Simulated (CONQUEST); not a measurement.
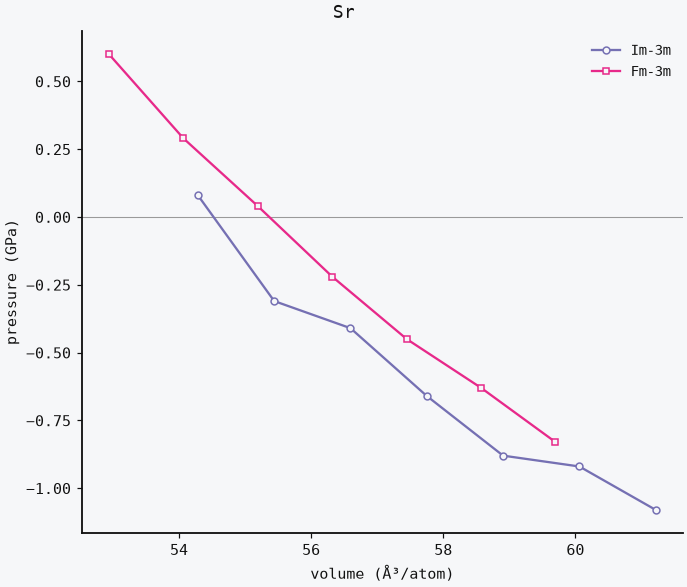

The picture above shows the pressure against volume, with one curve for each structure, for Sr.

Computed with CONQUEST 1.3: DFT in numerical atomic orbitals with pseudopotentials, no spin polarisation; energies at scaled volumes of the given cell, shape and fractions fixed, counted from the fit's minimum, third-order Birch-Murnaghan fit. Level: PBE.

- occupations: Fermi–Dirac
- smearing width: 0.05 eV
- potentials: PseudoDojo NC PBE

Settings that differ: Im-3m: k mesh 6×6×6; Fm-3m: k mesh 6×6×5.

Order the curves by fitted equilibrium volume, smallest first.

Answer. Im-3m 54.366, Fm-3m 55.314 Å³/atom.

Order the curves by fitted bulk modulus, smallest first.

Answer. Fm-3m 12.5, Im-3m 13.3 GPa.

For Im-3m: read off the course of the pressure.

Answer. It falls from 0.08 GPa at volume 54.29 Å³/atom to −1.08 GPa at 61.22 Å³/atom.

For Fm-3m: read off the course of the pressure.

Answer. It falls from 0.60 GPa at volume 52.94 Å³/atom to −0.83 GPa at 59.70 Å³/atom, and changes sign near 55.4 Å³/atom.

Note: the fit and the printed pressures may not fully agree, or the minimum may lie near the end of the range (Im-3m).

Time and hardware: of two timed runs behind this (PBE equation of state), the shorter took 4 min of wall time and the longer 7.5 min, on one thread of Intel Xeon Platinum 8175M (Skylake/Cascade Lake) or Intel Xeon at 2.6 GHz (Ice Lake). The hosts were shared with other jobs, which can slow a run.
